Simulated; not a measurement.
# Single-point calculation of Al$_{16}$HO$_{24}$ (part 2 of 2)

Al$_{16}$HO$_{24}$ (defect cell, 41 atoms in the cell); DFT PBE, scalar-relativistic, plane waves, PAW, spin-polarised; cutoff 420 eV, 2×2×2 k-mesh, Gaussian smearing of 0.05 eV, collinear spins. The structure derives from a Materials Project entry.

Output, continued
```
--- Forces (eV/Å), atoms counted from 1 ---
  atom   1  Al     0.00201536     0.00250037    -0.00309859
  atom   2  Al    -0.00038033    -0.00208377     0.00113579
  atom   3  Al    -0.00338792     0.00400390    -0.00615571
  atom   4  Al     0.00401054     0.00031473     0.00102315
  atom   5  Al    -0.00058554     0.00324589    -0.00220865
  atom   6  Al     0.00045076    -0.00158308     0.00039876
  atom   7  Al     0.00330086     0.00260111    -0.00683751
  atom   8  Al    -0.00462929    -0.00049234     0.00108673
  atom   9  Al     0.00303815    -0.00174206     0.00172077
  atom  10  Al    -0.00465771    -0.00231796    -0.00036319
  atom  11  Al     0.00347838     0.00075627    -0.00125840
  atom  12  Al    -0.00363889    -0.00242919     0.00031339
  atom  13  Al    -0.00216188    -0.00226309     0.00150930
  atom  14  Al     0.00505185    -0.00160390     0.00139196
  atom  15  Al    -0.00397047     0.00167388     0.00105400
  atom  16  Al     0.00414326    -0.00261901     0.00108583
  atom  17  O     -0.00064439    -0.00017974     0.00038035
  atom  18  O     -0.00021646    -0.00250322     0.00042586
  atom  19  O     -0.00021513     0.00102391     0.00106700
  atom  20  O      0.00007898     0.00065927    -0.00135827
  atom  21  O     -0.00067232    -0.00341094     0.00192986
  atom  22  O     -0.00100797     0.00414691    -0.00186877
  atom  23  O     -0.00333392    -0.00215068     0.00276669
  atom  24  O      0.00295651     0.00530267    -0.00240678
  atom  25  O      0.00079324    -0.00311610     0.00206782
  atom  26  O      0.00125171     0.00496162    -0.00210263
  atom  27  O      0.00154693    -0.00267377     0.00234471
  atom  28  O     -0.00336194     0.00516673    -0.00157810
  atom  29  O     -0.00349498     0.00312689    -0.00149364
  atom  30  O     -0.00038734    -0.00486191     0.00187302
  atom  31  O      0.00005582    -0.00381249     0.00054771
  atom  32  O     -0.00013508     0.00459623     0.00109392
  atom  33  O      0.00375980     0.00419435    -0.00127695
  atom  34  O      0.00037667    -0.00329720     0.00226207
  atom  35  O     -0.00034682    -0.00361050     0.00083698
  atom  36  O      0.00027349     0.00312953    -0.00003170
  atom  37  O      0.00065015     0.00004677     0.00036202
  atom  38  O      0.00030315    -0.00211513     0.00143500
  atom  39  O     -0.00065307    -0.00405843     0.00593332
  atom  40  O      0.00029218     0.00239473    -0.00457218
  atom  41  H     -0.00004773    -0.00096177     0.00049772
  max |Σ_I F_I| component: 1.01e-4 eV/Å
--- Band table (eV; the first three rows and the last of 16) ---
  k-point 0 ↑: bands = ["-15.7877", "-15.2565", "-15.2518", "-15.2081", "-15.1997", "-15.1910", "-15.1889", "-14.6720", "-14.6416", "-14.6392", "-14.6284", "-14.6158", "-14.6085", "-14.6073", "-14.6040", "-14.5293", "-13.2065", "-13.1195", "-13.0795", "-13.0749", "-13.0377", "-13.0239", "-13.0067", "-12.9936", "-3.2871", "-3.2005", "-3.1887", "-3.0091", "-2.9883", "-2.9564", "-2.9453", "-2.6578", "-2.6506", "-2.1607", "-2.1394", "-1.9290", "-1.9098", "-1.7316", "-1.7147", "-1.7115", "-1.5895", "-1.5745", "-1.5023", "-1.4745", "-1.3774", "-1.2707", "-0.8382", "-0.7632", "-0.5037", "-0.4942", "-0.4936", "-0.4632", "-0.4559", "-0.4340", "-0.2972", "-0.2848", "-0.2038", "-0.1931", "-0.1148", "-0.0198", "0.0139", "0.1779", "0.1878", "0.2156", "0.2704", "0.3556", "0.4320", "0.4640", "0.7325", "0.8138", "1.0111", "1.0222", "1.1183", "1.1377", "1.2358", "1.2440", "1.2455", "1.3723", "1.4382", "1.4507", "1.6864", "1.8813", "1.9954", "2.0358", "2.0591", "2.1722", "2.2474", "2.2675", "2.3600", "2.4514", "2.4667", "2.4961", "2.5726", "2.6116", "2.6378", "2.7077", "4.1048", "7.3420", "9.4083", "9.5900", "10.1800", "10.3380", "10.4123", "10.5143", "10.8130", "10.8684", "10.9174", "11.1710", "11.2332", "11.3385", "11.3570", "11.5889"]
  k-point 1 ↑: bands = ["-15.6425", "-15.6366", "-15.3120", "-15.3067", "-14.9213", "-14.9197", "-14.9134", "-14.9057", "-14.8218", "-14.8100", "-14.6430", "-14.6398", "-14.6191", "-14.6069", "-14.4692", "-14.4651", "-13.2062", "-13.1172", "-13.0901", "-13.0503", "-13.0409", "-13.0228", "-13.0155", "-12.9970", "-3.0860", "-3.0709", "-3.0276", "-3.0189", "-2.9811", "-2.9730", "-2.7576", "-2.7524", "-2.6635", "-2.6574", "-2.5428", "-2.5267", "-1.8285", "-1.8187", "-1.7371", "-1.7276", "-1.4455", "-1.4098", "-1.1204", "-1.1131", "-1.0212", "-0.9796", "-0.9730", "-0.9695", "-0.7611", "-0.6827", "-0.6273", "-0.6087", "-0.3122", "-0.3038", "-0.1317", "-0.0904", "-0.0517", "-0.0251", "-0.0240", "-0.0129", "0.0006", "0.0340", "0.0382", "0.0482", "0.1433", "0.2883", "0.4742", "0.5445", "0.8392", "0.8672", "1.0642", "1.0845", "1.1459", "1.1516", "1.1569", "1.1636", "1.2038", "1.2362", "1.3473", "1.3601", "1.6435", "1.9634", "1.9781", "2.0104", "2.0924", "2.1195", "2.1856", "2.2889", "2.4084", "2.4625", "2.4929", "2.5108", "2.5249", "2.5582", "2.6706", "2.6969", "4.1511", "7.8726", "8.2251", "10.0244", "10.1454", "10.5364", "10.6484", "10.8178", "10.9548", "10.9765", "11.1094", "11.1246", "11.1532", "11.2664", "11.3402", "11.4981"]
  k-point 2 ↑: bands = ["-15.6054", "-15.6044", "-15.3617", "-15.3142", "-14.9561", "-14.9498", "-14.9172", "-14.9116", "-14.8173", "-14.8163", "-14.6575", "-14.6571", "-14.5541", "-14.5532", "-14.4898", "-14.4838", "-13.1987", "-13.1013", "-13.0784", "-13.0514", "-13.0415", "-13.0287", "-13.0165", "-13.0020", "-3.2281", "-3.2191", "-3.0960", "-3.0878", "-2.8205", "-2.8148", "-2.7973", "-2.7465", "-2.7271", "-2.7191", "-2.2950", "-2.2872", "-2.2056", "-2.0522", "-1.5952", "-1.4479", "-1.4356", "-1.3004", "-1.0381", "-1.0335", "-0.9557", "-0.9394", "-0.9226", "-0.8967", "-0.6176", "-0.6076", "-0.6037", "-0.4801", "-0.4754", "-0.4281", "-0.3352", "-0.3233", "-0.2356", "-0.2140", "-0.0280", "-0.0151", "0.0123", "0.0181", "0.0380", "0.2474", "0.3602", "0.6173", "0.6245", "0.6398", "0.6440", "0.7563", "0.7813", "0.7816", "0.8457", "0.8559", "0.9807", "1.1515", "1.2714", "1.2757", "1.2948", "1.3046", "1.7622", "2.0660", "2.1680", "2.2145", "2.2206", "2.2613", "2.2830", "2.3048", "2.4338", "2.4413", "2.4637", "2.4879", "2.5276", "2.5774", "2.5934", "2.5996", "4.1763", "8.4439", "8.6996", "9.2615", "9.8886", "10.3485", "10.3798", "10.9806", "11.0129", "11.0420", "11.0882", "11.1493", "11.1682", "11.1884", "11.2943", "11.4618"]
  k-point 7 ↓: bands = ["-15.7030", "-15.2620", "-15.2584", "-15.2495", "-15.2445", "-15.1926", "-15.1835", "-14.6976", "-14.6327", "-14.6270", "-14.6181", "-14.6109", "-14.6021", "-14.5869", "-14.5786", "-14.5449", "-13.1607", "-13.0916", "-13.0576", "-13.0344", "-13.0076", "-12.9999", "-12.9955", "-12.9834", "-3.5501", "-3.5279", "-3.3558", "-2.9596", "-2.9530", "-2.6517", "-2.6438", "-2.6215", "-2.5402", "-2.1463", "-2.1403", "-1.7144", "-1.7042", "-1.6619", "-1.6457", "-1.5885", "-1.5701", "-1.5058", "-1.4885", "-1.4770", "-1.2509", "-1.0397", "-1.0278", "-0.9378", "-0.7430", "-0.7303", "-0.6104", "-0.5991", "-0.4920", "-0.4840", "-0.4397", "-0.4354", "-0.0809", "-0.0094", "0.0026", "0.0087", "0.0201", "0.0441", "0.1832", "0.1960", "0.3092", "0.3339", "0.3643", "0.6106", "0.8252", "0.8368", "1.0035", "1.0198", "1.0200", "1.0337", "1.1861", "1.1931", "1.2311", "1.2475", "1.6283", "1.6602", "1.7906", "2.0294", "2.0657", "2.0881", "2.1809", "2.2649", "2.2780", "2.2904", "2.4702", "2.5133", "2.5216", "2.5243", "2.5823", "2.6119", "2.6225", "2.6404", "7.4251", "8.9110", "9.4172", "9.4644", "9.5070", "9.7305", "10.2575", "10.3191", "10.3432", "10.8375", "10.9734", "11.0037", "11.2701", "11.5443", "11.6182", "11.7220"]
--- Löwdin populations: 41 sites ---
  site symbol       q [e]    m [muB]
     0     Al      1.6087     0.0009
     1     Al      1.6052     0.0004
     2     Al      1.6144     0.0020
     3     Al      1.6045     0.0004
     4     Al      1.6087     0.0009
     5     Al      1.6052     0.0004
     6     Al      1.6144     0.0020
     7     Al      1.6045     0.0004
     8     Al      1.6048     0.0004
     9     Al      1.6135     0.0038
    10     Al      1.6095     0.0012
    11     Al      1.6110     0.0002
    12     Al      1.6048     0.0004
    13     Al      1.6134     0.0038
    14     Al      1.6095     0.0012
    15     Al      1.6110     0.0002
    16      O      6.8776     0.0038
    17      O      6.8675     0.0547
    18      O      6.8779     0.0005
    19      O      6.8785     0.0006
    20      O      6.8564     0.0007
    21      O      6.8547     0.0026
    22      O      6.8543     0.0150
    23      O      6.8561     0.0007
    24      O      6.8564     0.0007
    25      O      6.8547     0.0026
    26      O      6.8544     0.0151
    27      O      6.8561     0.0007
    28      O      6.8558     0.0001
    29      O      6.8544     0.0019
    30      O      6.8554     0.0001
    31      O      6.8549     0.0003
    32      O      6.8558     0.0001
    33      O      6.8544     0.0019
    34      O      6.8554     0.0001
    35      O      6.8549     0.0003
    36      O      6.8776     0.0006
    37      O      6.8745     0.0157
    38      O      6.8734     0.0349
    39      O      6.8778     0.0006
    40      H      0.9705     0.8252
  spilling = 0.008278 (of n_electrons = 193.000000)
--- Band densities, each state counted as filled ---
  window                                       electrons  max residual (eV)  cut levels
  e_range: [-1.81, -1.2]             1.000000 + 0.000000             3.4e-7           0
  e_range: [1.2, 1.81]               0.000000 + 0.250000             7.8e-5           0
  e_range: [-1.34, -1.18]            1.000000 + 0.000000             3.4e-7           0
```

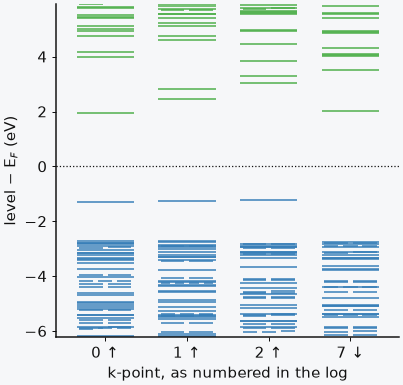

Figure 1. Kohn–Sham levels near the Fermi level (dotted) at the few k-points that the log prints; levels within 0.02 eV of each other stand side by side. Among these points the highest filled and lowest empty levels are 3.17 eV apart; the gap on the full mesh, 2.42 eV, has an edge at a point that isn't printed.

Time and hardware: the run behind this (41 atoms in its input, 3 SCF iterations) took 15 s on 4 threads of Intel Xeon Platinum 8259CL (Skylake/Cascade Lake), with a peak memory of 1.9 GiB. Command: `dft run input.yaml --threads 4 --pin off --max-ram 10240MiB --backend cpu --events-out ev --progress --plain --runs-dir out`. The host was shared, and the program was a development build.
